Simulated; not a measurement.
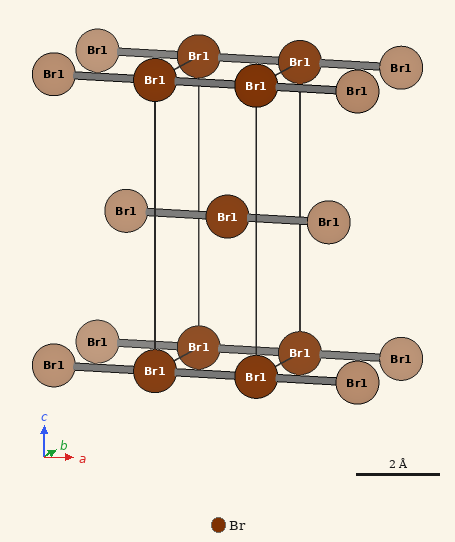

Fig. 1: The input geometry of run 1 (ball-and-stick view of the cell 2 times as large as that of the calculation, set on its symmetry axes, seen slightly off an axis; neighbours outside the cell are drawn fainter; atoms are numbered from 1 in the order of the input). Near neighbours in the crystal (not all of them lie inside the picture): Br has 2 Br at 2.57 Å.

**Br: a failed or faulty run and its cure**

System: Br (Immm, 1 atom in the cell).
Method of run 1: DFT RPBE, scalar-relativistic, plane waves, PAW.

The structure derives from a Materials Project entry. Text and figures count atoms from 1; the logs count them from 0 in places.

### Input file, run 1
```yaml
crystal:
  lattice:
    - [-1.286768405, 1.7199972, 3.57799116]
    - [1.286768405, -1.7199972, 3.57799116]
    - [1.286768405, 1.7199972, -3.57799116]
  atoms:
    - { symbol: Br, position: [0.0, 0.0, 0.0] }
basis:
  ecutwfc: 420
kpoints:
  mp_grid: { grid: [8, 8, 8] }
hamiltonian:
  xc: rpbe
scf:
  occupations: { method: gaussian, width: 0.1 }
  max_iter: 20
output:
  forces: true
  stress: true
  eigenvalues: true
  polarization: {}
```

Command:
```bash
dft run input.yaml --threads 1 --pin off --max-ram 1331MiB --backend cpu --events-out ev --progress --plain --runs-dir out
```

Hardware: 1 CPU thread, shared host.

### Output (run 1)
```
Error: output.polarization with scf.occupations: <smearing|tetrahedron|explicit> — the Berry phase is that of a manifold of filled bands, the same in number at every k-point — a smearing, tetrahedron or explicit fill defines no such manifold; use scf.occupations.method: fixed on an insulating deck
```

Diagnose this run and give a change of the input that cures it.

Answer. The program refused the input: “output.polarization with scf.occupations: <smearing|tetrahedron|explicit> — the Berry phase is that of a manifold of filled bands, the same in number at every k-point — a smearing, tetrahedron or explicit fill defines no such manifold; use scf.occupations.method: fixed on an insulating deck”

A run of the same system that converges differs from this input as follows (lines with − go, lines with + come):
```diff
-  polarization: {}
```

### Output, shortened to warnings, some set-up lines, iterations and results (run 2)
```
Basis set: ecut = 420 eV, 611 PW (Γ), exchange–correlation on 60×60×60 points (8 copies of the dense FFT grid, shifted against one another)
Symmetry: 8 space group operations
k-points: 95 of 512
Initial density: superposition of atomic densities (neutral atoms: chi_scale 0, normalization atom), corrected by the library's trained network
[...]
SCF iter   1: F=—  HF=-2789.378521 eV  |F-HF|=—  |Δ(HF+E_count)|=         —  Δρ=4.28e-3  dr2=4.82e-3  ethr=1.77e-3  ⟨swp⟩=7.8  Hψ=6941  notcnv=0
SCF iter   2: F=—  HF=-2789.377881 eV  |F-HF|=—  |Δ(HF+E_count)|=   6.40e-4  Δρ=2.30e-3  dr2=1.72e-3  ethr=6.89e-5  ⟨swp⟩=1.7  Hψ=1643  notcnv=0
SCF iter   3: F=—  HF=-2789.377589 eV  |F-HF|=—  |Δ(HF+E_count)|=   2.92e-4  Δρ=3.59e-4  dr2=3.11e-5  ethr=2.46e-5  ⟨swp⟩=2.5  Hψ=1055  notcnv=0
SCF iter   4: F=—  HF=-2789.377604 eV  |F-HF|=—  |Δ(HF+E_count)|=   1.50e-5  Δρ=1.28e-4  dr2=3.29e-6  ethr=4.44e-7  ⟨swp⟩=2.4  Hψ=1032  notcnv=0
SCF iter   5: F=—  HF=-2789.377609 eV  |F-HF|=—  |Δ(HF+E_count)|=   5.04e-6  Δρ=2.75e-5  dr2=1.98e-7  ethr=4.70e-8  ⟨swp⟩=2.2  Hψ=1007  notcnv=0
SCF iter   6: F=-2789.377610 eV  HF=-2789.377610 eV  |F-HF|=1.14e-8  |Δ(HF+E_count)|=   6.64e-8  Δρ=1.11e-5  dr2=3.07e-8  ethr=1.43e-9  ⟨swp⟩=8.1  Hψ=4390  notcnv=0
SCF 1 converged in 6 iterations: F = -2789.377610 eV  dr2 = 3.07e-8
SCF converged after 6 iterations
Free energy (F): -2789.377610 eV
Harris-Foulkes:  -2789.377610 eV  (|F-HF|=1.14e-8)
Internal energy: -2789.372860 eV  (E = F + TS)
E sigma→0 (E₀):  -2789.375235 eV
Entropy (-TS):   -0.004750 eV (-4.750 meV/atom)
Fermi energy:    2.298841 eV
--- Per-component energies (eV) ---
  E_band       = -22.995901
  E_kinetic    = 131.659800
  E_local      = -222.732541  (includes V_loc(G=0)·N_el)
  E_nonlocal   = 69.767556
  E_hartree    = 55.650704
  E_xc         = -263.458997
  E_vxc        = -101.272689  (∫ρ·V_xc dr)
  E_paw        = -2252.658019  (= ΣΔE_a)
  E_vpaw       = -11.719047  (= ΣTr[D̂ρ^β])
  E_aug_tail   = -0.000000  (compensation charges beyond the density's cutoff)
  E_ewald      = -307.541871
  E_core_change = -0.059493  (= ΣΔE_core)
  E_smearing   = -0.004750  (= −TS)
  E_closure    = 0.000000  (closes the sum)
  Σ components = -2789.377610   (vs F -2789.377610, Δ=0.00e0)
--- Forces (eV/Å), atoms counted from 1 ---
  atom   1  Br     0.00000000     0.00000000    -0.00000000
  max |Σ_I F_I| component: 2.41e-35 eV/Å
--- Stress (GPa, compression-positive) ---
        2.849633       0.000000       0.000000
        0.000000       2.600951      -0.000000
        0.000000      -0.000000       2.603868
  P = ⅓ Tr σ = 2.6848 GPa (26.848 kbar)
```

### The two runs side by side

```csv
quantity,run 1,run 2
outcome,refused,converged
free energy per atom (eV),–,−2789.3776
gap on the mesh (eV),–,0.00
pressure (GPa),–,2.68
volume per atom (Å³),–,31.68
largest force (eV/Å),–,0.000
SCF iterations,–,6
irreducible k-points,–,95
plane waves at Γ,–,611
```

Notes on run 2: The cell holds an odd number of electrons but the run has no spin polarisation, so it comes out as a metal.
